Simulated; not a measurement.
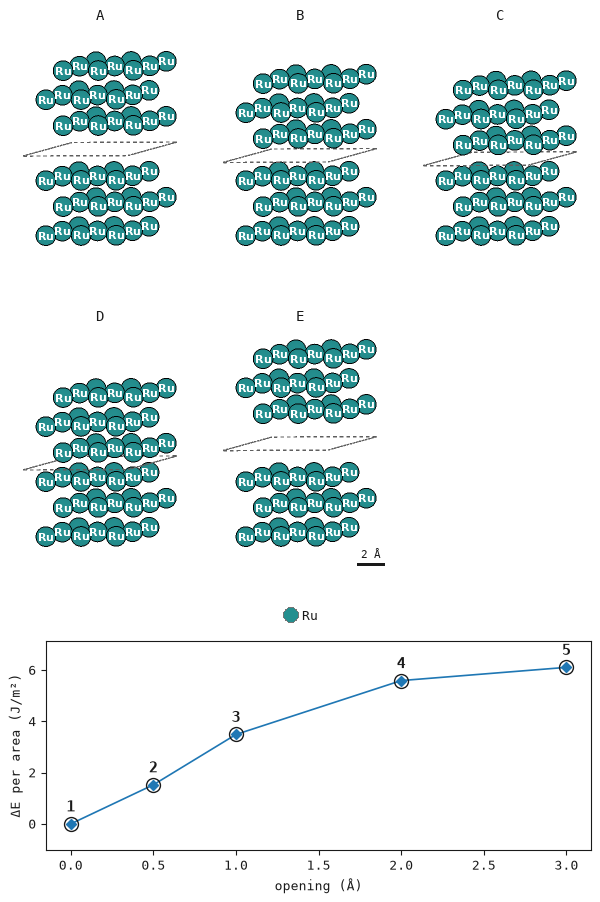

Energy scan for solid Ru (P6_3/mmc), in which the crystal is pulled apart rigidly along the normal of the (0 0 1) plane of the conventional cell, at a cut between a plane of Ru below and one of Ru above, 2.13 Å apart. One cut stands in each cell, which starts 12.8 Å high; nothing is relaxed, and the dashed outline marks the cut. The frames are shuffled; the numbered points of the plot belong to them. The picture is a spheres-only view of the layers on both sides of the cut, seen from the side, nearly along the cut plane.

Level of theory: DFT PBEsol, scalar-relativistic, plane waves, PAW. Set-up: plane-wave cutoff 420 eV; k-point mesh 25 × 25 × 5; occupations gaussian; smearing width 0.15 eV; no spin polarisation. Energies (free energies at the smearing named) are counted from the relaxed crystal.

> Which frame belongs to which numbered point?

Point 1 is frame D (the opening 0.00 Å, 0.00 J/m²); 2 is frame C (the opening 0.50 Å, 1.53 J/m²); 3 is frame B (the opening 1.00 Å, 3.49 J/m²); 4 is frame A (the opening 2.00 Å, 5.59 J/m²); 5 is frame E (the opening 3.00 Å, 6.11 J/m²). At the widest opening, 3.00 Å, the energy has risen by 6.11 J/m², and it is still rising, so the work of separation is somewhat larger. The steepest rise lies between 0.50 Å and 1.00 Å, with a mean traction of about 39 GPa.

Cost: 5 of the runs behind this (PBEsol single point; inputs of 6 atoms) needed 21 to 73 s of wall time each (median 40 s), on 2 threads of Arm Neoverse V2. Launch command: `dft run input.yaml --threads 2 --pin off --max-ram 5120MiB --backend cpu --events-out ev --progress --plain --runs-dir out`. The hosts were shared with other jobs. The program was a development build.
